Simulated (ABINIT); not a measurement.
Run report: TiPt$_{3}$, optical-spectrum calculation (part 2 of 2)

Continued. System: TiPt$_{3}$ (Pm-3m, 4 atoms in the cell). Method: Kohn-Sham DFT of a periodic cell, PBE, PseudoDojo NC SR PBE v0.4.1 standard, no spin polarisation (ABINIT 10.8.3); cutoff 952.4 eV, 12×12×12 k-mesh, methfessel-paxton of 0.1 eV. The structure derives from an entry of the Crystallography Open Database.

Geometry of the input (Å; fractional positions):
```
3.8970  0.0000  0.0000
0.0000  3.8970  0.0000
0.0000  0.0000  3.8970
Pt 0.5000  0.5000  0.0000
Pt 0.5000  0.0000  0.5000
Pt 0.0000  0.5000  0.5000
Ti 0.0000  0.0000  0.0000
```

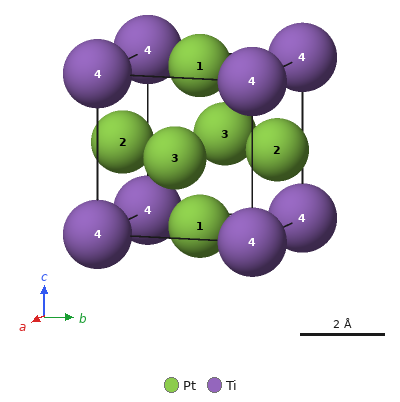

Figure 1. The structure (spheres-only view of the cell of the calculation, seen slightly off an axis; atoms are numbered from 1 in the order of the input). An atom can appear more than once, as a periodic image.

Log, continued
```
 ------------------------------------------------
 Atom  Sphere_radius  Integrated_density
    1        2.00000         14.55889325
    2        2.00000         14.55889325
    3        2.00000         14.55889325
    4        2.00000          9.46237378
================================================================================

 ----iterations are completed or convergence reached----

 Mean square residual over all n,k,spin=   16.783E-08; max=  19.949E-05
 reduced coordinates (array xred) for    4 atoms
       0.500000000000      0.500000000000      0.000000000000
       0.500000000000      0.000000000000      0.500000000000
       0.000000000000      0.500000000000      0.500000000000
       0.000000000000      0.000000000000      0.000000000000
 rms dE/dt=  0.0000E+00; max dE/dt=  0.0000E+00; dE/dt below (all hartree)
    1       0.000000000000      0.000000000000      0.000000000000
    2       0.000000000000      0.000000000000      0.000000000000
    3       0.000000000000      0.000000000000      0.000000000000
    4       0.000000000000      0.000000000000      0.000000000000

 cartesian coordinates (angstrom) at end:
    1      1.94849999868695     1.94849999868695     0.00000000000000
    2      1.94849999868695     0.00000000000000     1.94849999868695
    3      0.00000000000000     1.94849999868695     1.94849999868695
    4      0.00000000000000     0.00000000000000     0.00000000000000

 cartesian forces (hartree/bohr) at end:
    1     -0.00000000000000    -0.00000000000000    -0.00000000000000
    2     -0.00000000000000    -0.00000000000000    -0.00000000000000
    3     -0.00000000000000    -0.00000000000000    -0.00000000000000
    4     -0.00000000000000    -0.00000000000000    -0.00000000000000
 frms,max,avg= 0.0000000E+00 0.0000000E+00   0.000E+00  0.000E+00  0.000E+00 h/b

 cartesian forces (eV/Angstrom) at end:
    1     -0.00000000000000    -0.00000000000000    -0.00000000000000
    2     -0.00000000000000    -0.00000000000000    -0.00000000000000
    3     -0.00000000000000    -0.00000000000000    -0.00000000000000
    4     -0.00000000000000    -0.00000000000000    -0.00000000000000
 frms,max,avg= 0.0000000E+00 0.0000000E+00   0.000E+00  0.000E+00  0.000E+00 e/A
 length scales=  1.000000000000  1.000000000000  1.000000000000 bohr
              =  0.529177210544  0.529177210544  0.529177210544 angstroms
 Fermi (or HOMO) energy (hartree) =   0.59995   Average Vxc (hartree)=  -0.51871
 Eigenvalues (hartree) for nkpt=  56  k points:
 kpt#   1, nband= 40, wtk=  0.00463, kpt=  0.0417  0.0417  0.0417 (reduced coord)
  -3.04553   -3.04423   -3.04423   -1.53869   -1.36626   -1.36609   -1.36609   -1.35938
  -1.35938   -1.35924   -1.35371   -1.35350   -1.35350   -0.66526   -0.66524   -0.66524
   0.22622    0.32822    0.34151    0.34151    0.35237    0.35285    0.35285    0.46476
   0.46726    0.46726    0.53694    0.53694    0.57830    0.58939    0.58939    0.59997
   0.63953    0.64789    0.64789    0.65868    0.65868    0.68187    0.68187    0.69112
      occupation numbers for kpt#   1
   2.00000    2.00000    2.00000    2.00000    2.00000    2.00000    2.00000    2.00000
   2.00000    2.00000    2.00000    2.00000    2.00000    2.00000    2.00000    2.00000
   2.00000    2.00000    2.00000    2.00000    2.00000    2.00000    2.00000    2.00000
   2.00000    2.00000    2.00000    2.00000    2.00000    2.00037    2.00037    0.98934
   0.00000    0.00000    0.00000    0.00000    0.00000    0.00000    0.00000    0.00000
 prteigrs : prtvol=0 or 1, do not print more k-points.

--- !EnergyTerms
iteration_state     : {dtset: 1, }
comment             : Components of total free energy in Hartree
kinetic             :  1.35196191047823E+02
hartree             :  6.99074883139971E+01
xc                  : -8.01521884177179E+01
Ewald energy        : -3.43129648540374E+02
psp_core            :  1.55838761095033E+01
local_psp           : -2.73364716681529E+02
non_local_psp       :  2.47053736666819E+01
internal            : -4.51253624501615E+02
'-kT*entropy'       : -2.63834577787068E-05
total_energy        : -4.51253650885073E+02
total_energy_eV     : -1.22792373891428E+04
band_energy         : -3.46715802809747E+01
...

 Cartesian components of stress tensor (hartree/bohr^3)
  sigma(1 1)= -2.40159473E-04  sigma(3 2)=  0.00000000E+00
  sigma(2 2)= -2.40159473E-04  sigma(3 1)=  0.00000000E+00
  sigma(3 3)= -2.40159473E-04  sigma(2 1)=  0.00000000E+00

-Cartesian components of stress tensor (GPa)         [Pressure=  7.0657E+00 GPa]
- sigma(1 1)= -7.06573563E+00  sigma(3 2)=  0.00000000E+00
- sigma(2 2)= -7.06573563E+00  sigma(3 1)=  0.00000000E+00
- sigma(3 3)= -7.06573563E+00  sigma(2 1)=  0.00000000E+00

================================================================================
== DATASET  2 ==================================================================

--- !DatasetInfo
iteration_state: {dtset: 2, }
dimensions: {natom: 4, nkpt: 56, mband: 43, nsppol: 1, nspinor: 1, nspden: 1, mpw: 3965, }
cutoff_energies: {ecut:  35.0, pawecutdg:  -1.0, }
electrons: {nelect:   6.60000000E+01, charge:   0.00000000E+00, occopt:   6.00000000E+00, tsmear:   3.67493000E-03, }
meta: {optdriver: 0, ionmov: 0, optcell: 0, iscf: -3, paral_kgb: 0, }
...

 mkfilename : getden/=0, take file _DEN from output of DATASET   1.

 Exchange-correlation functional for the present dataset will be:
  GGA: Perdew-Burke-Ernzerhof functional - ixc=11
  J.P.Perdew, K.Burke, M.Ernzerhof, PRL 77, 3865 (1996)

 Real(R)+Recip(G) space primitive vectors, cartesian coordinates (Bohr,Bohr^-1):
 R(1)=  7.3642627  0.0000000  0.0000000  G(1)=  0.1357909  0.0000000  0.0000000
 R(2)=  0.0000000  7.3642627  0.0000000  G(2)=  0.0000000  0.1357909  0.0000000
 R(3)=  0.0000000  0.0000000  7.3642627  G(3)=  0.0000000  0.0000000  0.1357909
 Unit cell volume ucvol=  3.9938138E+02 bohr^3
 Angles (23,13,12)=  9.00000000E+01  9.00000000E+01  9.00000000E+01 degrees

 getcut: wavevector=  0.0000  0.0000  0.0000  ngfft=  40  40  40
         ecut(hartree)=     35.000   => boxcut(ratio)=   2.03954
--------------------------------------------------------------------------------

================================================================================

--- !BeginCycle
iteration_state: {dtset: 2, }
solver: {iscf: -3, nstep: 120, nline: 4, wfoptalg: 0, }
tolerances: {tolwfr: 1.00E-12, }
...

     iter   Etot(hartree)      deltaE(h)  residm     vres2
 Non-SCF case, kpt    1 (  0.04167  0.04167  0.04167), residuals and eigenvalues=
  7.69E-13  3.83E-13  4.42E-13  2.28E-13  6.73E-13  9.38E-13  8.79E-13  2.10E-13
  1.23E-13  2.19E-13  1.69E-13  7.72E-13  6.56E-13  6.85E-13  3.19E-13  3.80E-13
  6.76E-13  7.43E-13  6.10E-13  2.55E-13  4.79E-13  4.88E-13  4.17E-13  4.05E-13
  5.39E-13  9.20E-13  6.68E-13  9.86E-13  9.98E-13  7.41E-13  3.79E-13  2.22E-13
  4.02E-13  9.94E-13  6.93E-13  8.35E-13  5.62E-13  4.39E-13  5.82E-13  7.73E-13
  2.63E-08  9.68E-08  1.19E-04
 -3.0455E+00 -3.0442E+00 -3.0442E+00 -1.5387E+00 -1.3663E+00 -1.3661E+00
 -1.3661E+00 -1.3594E+00 -1.3594E+00 -1.3592E+00 -1.3537E+00 -1.3535E+00
 -1.3535E+00 -6.6526E-01 -6.6524E-01 -6.6524E-01  2.2622E-01  3.2822E-01
  3.4151E-01  3.4151E-01  3.5237E-01  3.5285E-01  3.5285E-01  4.6476E-01
  4.6726E-01  4.6726E-01  5.3694E-01  5.3694E-01  5.7830E-01  5.8939E-01
  5.8939E-01  5.9997E-01  6.3953E-01  6.4789E-01  6.4789E-01  6.5868E-01
  6.5868E-01  6.8187E-01  6.8187E-01  6.9112E-01  9.1219E-01  9.1219E-01
  1.0056E+00
 prteigrs : prtvol=0 or 1, do not print more k-points.

--- !ResultsGS
iteration_state: {dtset: 2, }
comment   : Summary of ground state results
lattice_vectors:
- [  7.3642627,   0.0000000,   0.0000000, ]
- [  0.0000000,   7.3642627,   0.0000000, ]
- [  0.0000000,   0.0000000,   7.3642627, ]
lattice_lengths: [   7.36426,    7.36426,    7.36426, ]
lattice_angles: [ 90.000,  90.000,  90.000, ] # degrees, (23, 13, 12)
lattice_volume:   3.9938138E+02
convergence: {deltae:  0.000E+00, res2:  0.000E+00, residm:  9.997E-13, diffor:  0.000E+00, }
etotal    :  -4.51253651E+02
entropy   :   0.00000000E+00
fermie    :   5.99950005E-01
cartesian_stress_tensor: null
pressure_GPa: null
xred      :
- [  5.0000E-01,   5.0000E-01,   0.0000E+00, Pt]
- [  5.0000E-01,   0.0000E+00,   5.0000E-01, Pt]
- [  0.0000E+00,   5.0000E-01,   5.0000E-01, Pt]
- [  0.0000E+00,   0.0000E+00,   0.0000E+00, Ti]
cartesian_forces: null
force_length_stats: {min: null, max: null, mean: null, }
...

 Integrated electronic density in atomic spheres:
 ------------------------------------------------
 Atom  Sphere_radius  Integrated_density
    1        2.00000         14.55889318
    2        2.00000         14.55889318
    3        2.00000         14.55889318
    4        2.00000          9.46237368
================================================================================

 ----iterations are completed or convergence reached----

 Mean square residual over all n,k,spin=   54.534E-14; max=  99.968E-14
 reduced coordinates (array xred) for    4 atoms
       0.500000000000      0.500000000000      0.000000000000
       0.500000000000      0.000000000000      0.500000000000
       0.000000000000      0.500000000000      0.500000000000
       0.000000000000      0.000000000000      0.000000000000

 cartesian coordinates (angstrom) at end:
    1      1.94849999868695     1.94849999868695     0.00000000000000
    2      1.94849999868695     0.00000000000000     1.94849999868695
    3      0.00000000000000     1.94849999868695     1.94849999868695
    4      0.00000000000000     0.00000000000000     0.00000000000000
 length scales=  1.000000000000  1.000000000000  1.000000000000 bohr
              =  0.529177210544  0.529177210544  0.529177210544 angstroms
 Eigenvalues (hartree) for nkpt=  56  k points:
 kpt#   1, nband= 43, wtk=  0.00463, kpt=  0.0417  0.0417  0.0417 (reduced coord)
  -3.04553   -3.04423   -3.04423   -1.53869   -1.36626   -1.36609   -1.36609   -1.35938
  -1.35938   -1.35924   -1.35371   -1.35350   -1.35350   -0.66526   -0.66524   -0.66524
   0.22622    0.32822    0.34151    0.34151    0.35237    0.35285    0.35285    0.46476
   0.46726    0.46726    0.53694    0.53694    0.57830    0.58939    0.58939    0.59997
   0.63953    0.64789    0.64789    0.65868    0.65868    0.68187    0.68187    0.69112
   0.91219    0.91219    1.00556
      occupation numbers for kpt#   1
   2.00000    2.00000    2.00000    2.00000    2.00000    2.00000    2.00000    2.00000
   2.00000    2.00000    2.00000    2.00000    2.00000    2.00000    2.00000    2.00000
   2.00000    2.00000    2.00000    2.00000    2.00000    2.00000    2.00000    2.00000
   2.00000    2.00000    2.00000    2.00000    2.00000    2.00037    2.00037    0.98934
   0.00000    0.00000    0.00000    0.00000    0.00000    0.00000    0.00000    0.00000
   0.00000    0.00000    0.00000
 prteigrs : prtvol=0 or 1, do not print more k-points.

--- !EnergyTerms
iteration_state     : {dtset: 2, }
comment             : Components of total free energy in Hartree
kinetic             :  1.35196189549117E+02
hartree             :  6.99074883139971E+01
xc                  : -8.01521884177179E+01
Ewald energy        : -3.43129648540374E+02
psp_core            :  1.55838761095033E+01
local_psp           : -2.73364716681529E+02
non_local_psp       :  2.47053738207587E+01
internal            : -4.51253625846245E+02
'-kT*entropy'       : -2.63834668563567E-05
total_energy        : -4.51253652229712E+02
...

--- !EnergyTermsDC
iteration_state     : {dtset: 2, }
comment             : '"Double-counting" decomposition of free energy'
band_energy         : -3.46715802333263E+01
Ewald energy        : -3.43129648540374E+02
psp_core            :  1.55838761095033E+01
xc_dc               : -8.90362718374148E+01
internal            : -4.51253624501612E+02
'-kT*entropy'       : -2.63834668563567E-05
total_energy_dc     : -4.51253650885079E+02
...

================================================================================
== DATASET  3 ==================================================================

--- !DatasetInfo
iteration_state: {dtset: 3, }
dimensions: {natom: 4, nkpt: 56, mband: 39, nsppol: 1, nspinor: 1, nspden: 1, mpw: 3965, }
cutoff_energies: {ecut:  35.0, pawecutdg:  -1.0, }
electrons: {nelect:   6.60000000E+01, charge:   0.00000000E+00, occopt:   6.00000000E+00, tsmear:   3.67493000E-03, }
meta: {optdriver: 8, wfk_task: 7, }
...

 mkfilename : getwfk/=0, take file _WFK from output of DATASET   2.

 Exchange-correlation functional for the present dataset will be:
  GGA: Perdew-Burke-Ernzerhof functional - ixc=11
  J.P.Perdew, K.Burke, M.Ernzerhof, PRL 77, 3865 (1996)

--------------------------------------------------------------------------------

 Computation of velocity matrix elements (DDK)

 Parameters extracted from the Abinit header:
    ecut:     35.0
    nkpt:    1728
    mband:   43
    nsppol:  1
    nspinor: 1
    useylm:  0
    inclvkb: 2
    bmin: 1, bmax: 43
    Computing diagonal and off-diagonal matrix elements
    Between band index bmin: 1, bmax: 43

== END DATASET(S) ==============================================================
================================================================================

 -outvars: echo values of variables after computation  --------
            acell      1.0000000000E+00  1.0000000000E+00  1.0000000000E+00 Bohr
           etotal1    -4.5125365089E+02
           etotal2    -4.5125365089E+02
           etotal3     0.0000000000E+00
            fcart1    -0.0000000000E+00 -0.0000000000E+00 -0.0000000000E+00
                      -0.0000000000E+00 -0.0000000000E+00 -0.0000000000E+00
                      -0.0000000000E+00 -0.0000000000E+00 -0.0000000000E+00
                      -0.0000000000E+00 -0.0000000000E+00 -0.0000000000E+00
            fcart3     0.0000000000E+00  0.0000000000E+00  0.0000000000E+00
                       0.0000000000E+00  0.0000000000E+00  0.0000000000E+00
                       0.0000000000E+00  0.0000000000E+00  0.0000000000E+00
                       0.0000000000E+00  0.0000000000E+00  0.0000000000E+00
            rprim      7.3642627077E+00  0.0000000000E+00  0.0000000000E+00
                       0.0000000000E+00  7.3642627077E+00  0.0000000000E+00
                       0.0000000000E+00  0.0000000000E+00  7.3642627077E+00
           strten1    -2.4015947275E-04 -2.4015947275E-04 -2.4015947275E-04
                       0.0000000000E+00  0.0000000000E+00  0.0000000000E+00
           strten3     0.0000000000E+00  0.0000000000E+00  0.0000000000E+00
                       0.0000000000E+00  0.0000000000E+00  0.0000000000E+00
           xangst      1.9484999987E+00  1.9484999987E+00  0.0000000000E+00
                       1.9484999987E+00  0.0000000000E+00  1.9484999987E+00
                       0.0000000000E+00  1.9484999987E+00  1.9484999987E+00
                       0.0000000000E+00  0.0000000000E+00  0.0000000000E+00
             xred      5.0000000000E-01  5.0000000000E-01  0.0000000000E+00
                       5.0000000000E-01  0.0000000000E+00  5.0000000000E-01
                       0.0000000000E+00  5.0000000000E-01  5.0000000000E-01
                       0.0000000000E+00  0.0000000000E+00  0.0000000000E+00
 Calculation completed.
```

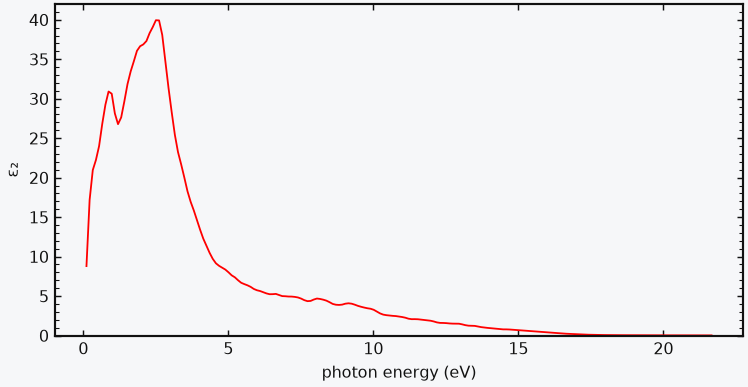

Figure 2. Imaginary part of the dielectric function (first component that the program prints). The highest peak, 39.9, lies at 2.50 eV.

Time and hardware: the ABINIT run behind this (4 atoms in its input) took 6 min (wall time) on 4 MPI ranks of Arm Neoverse V1. The host was shared, so the time is rough.
